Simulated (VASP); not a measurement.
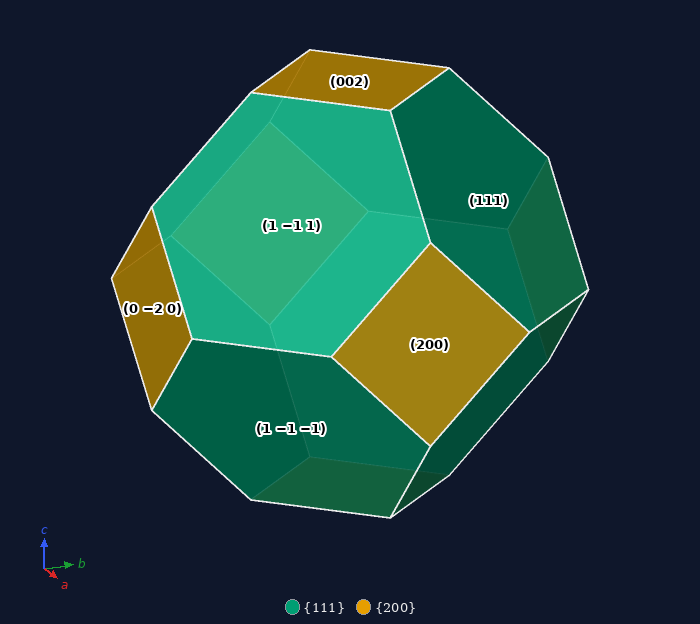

Ti3In, space group Fm-3m (No. 225), a = 6.590 Å, b = 6.590 Å, c = 6.590 Å, α = 90.00°, β = 90.00°, γ = 90.00°. BFDH (Bravais–Friedel–Donnay–Harker) growth shape, computed from the cell and space group alone: each face lies at a distance from the centre proportional to 1/d(hkl), with d taken for the first order that the space group does not extinguish. It ignores bonding, solvent and kinetics. Origin: the geometry relaxed with VASP 6.6.1, VASP Kohn-Sham DFT of a periodic cell, r2SCAN with D4, VASP PAW PBE potentials, recommended. Forms under 0.4 % of the area are left out.

**Which form makes up most of the surface, and how much?**

{111}, with 8 faces and about 78 % of the area; its spacing is d = 3.805 Å.

**Describe the habit.**

It is roughly equant (blocky). Widths along a, b and c stand as 1.00 : 1.00 : 1.00.

**How many faces does the whole crystal have, by form?**

14 faces: 8 of {111} and 6 of {200}.

Timing: the r2SCAN+D4 cell relaxation behind this (4 atoms in its input) needed 8.3 min (wall time) on one MPI rank of Intel Xeon Platinum 8559C (Emerald Rapids). The command was `mpirun -np 1 vasp_std > vasp.out`. The host was shared with other jobs.
